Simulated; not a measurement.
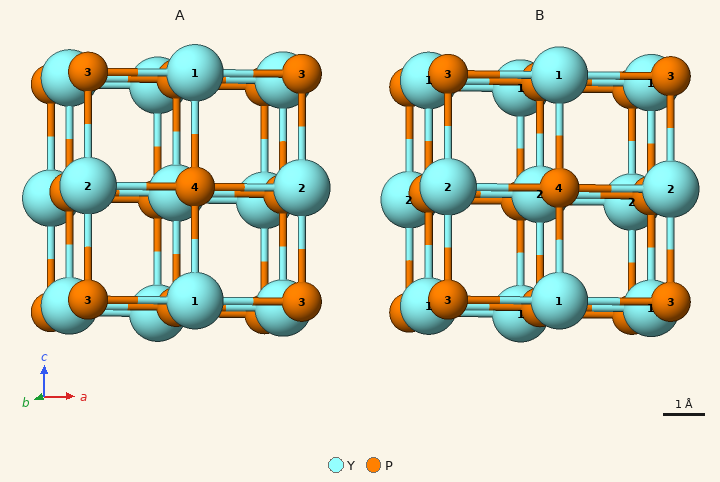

Two geometries of solid YP (set up in Fm-3m): one is the relaxed structure, the other was perturbed away from it. A ball-and-stick model of the conventional cell (2 times the calculation's cell), seen from a free direction. Lengths and directions refer to the drawn axes.

Level of theory: DFT PBEsol, scalar-relativistic, plane waves, PAW. Set-up: plane-wave cutoff 420 eV; k-point mesh 10 × 10 × 8; occupations gaussian; smearing width 0.1 eV; no spin polarisation.

> Which one is perturbed?

Structure A is the perturbed one. Biaxial strain in the a–b plane, −4.0 %, is applied. The c axis and the atoms are relaxed. It costs 61.3 meV per atom. The pressure goes from 0.0 to 8.2 GPa. The principal stresses (compression positive) are 0.0 GPa along c and 12.3 GPa across it. Cell: a = b 5.603 → 5.379 Å (−4.0 %), c 5.603 → 5.659 Å (+1.0 %). Volume −6.9 %. The atoms keep their places relative to the cell (all moves are under 0.005 Å). Near-neighbour distances before and after: P–Y 2.802 → 2.690 to 2.829 Å. The space group (tolerance 0.01 Å) goes from Fm-3m (No. 225) to I4/mmm (No. 139).

Wall time of the runs with 4 atoms in the input, where recorded: PBEsol single point, 11 s; PBEsol cell relaxation, 69 s. They ran on one thread (processor not recorded). Launch command: `dft run input.yaml --threads 1 --pin off --max-ram 1331MiB --backend cpu --events-out ev --progress --plain --runs-dir out`. Each time covers all that its run computed. The program was a development build.
